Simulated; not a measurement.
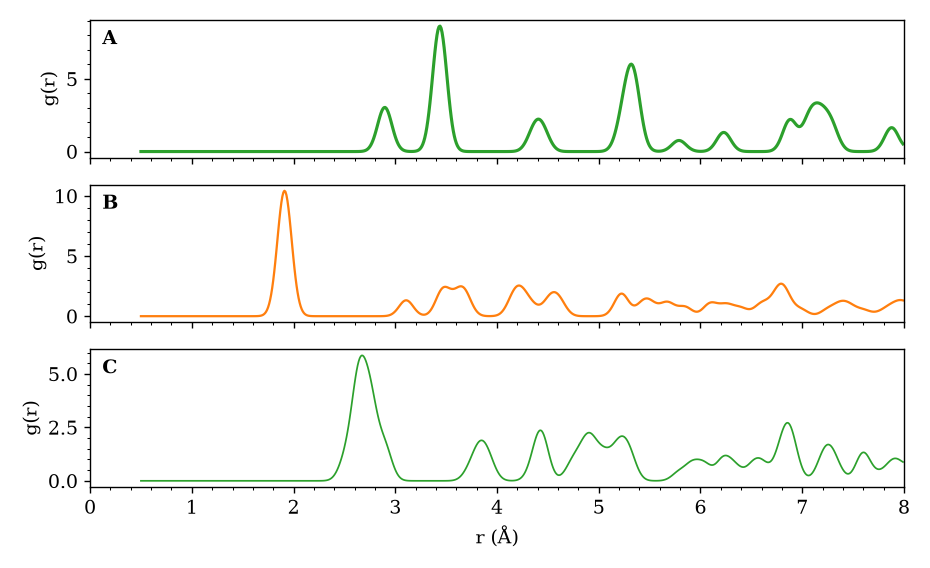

Calculated partial radial distribution functions of Co₂C, each distance broadened by a Gaussian of σ = 0.07 Å. Structure used: a calculation's input that goes back to an entry of the Crystallography Open Database (an earlier step may have relaxed or displaced it).

```xyz
6
Lattice="4.3707 0.0000 0.0000 0.0000 4.4465 0.0000 0.0000 0.0000 2.8969" Properties=species:S:1:pos:R:3 pbc="T T T"
Co    3.2431    2.9036    0.0000
Co    1.0577    3.7662    1.4485
Co    1.1276    1.5429    0.0000
Co    3.3130    0.6803    1.4485
C     0.0000    0.0000    0.0000
C     2.1854    2.2233    1.4485
```

> The panels are unlabelled. Name the pair for each.

panel A is C–C (first distance 2.90 Å); panel B is Co–C (first distance 1.91–1.92 Å); panel C is Co–Co (first distance 2.52 Å).

> Give the first two coordination shells of each pair (distances closer than 0.12 Å counted as one shell; neighbours averaged over all atoms of the first element).

```tsv
pair	first shell (Å)	neighbours in it	second shell (Å)	neighbours in the second
C–C	2.90	2 C per C	3.44	8
Co–C	1.91–1.92	3 C per Co	3.11	1
Co–Co	2.52–2.76	10 Co per Co	2.90	2
```

Timing: the calculation behind this (6 atoms in its input) took 11 min (wall time) on 2 threads (processor not recorded). The program was a development build.
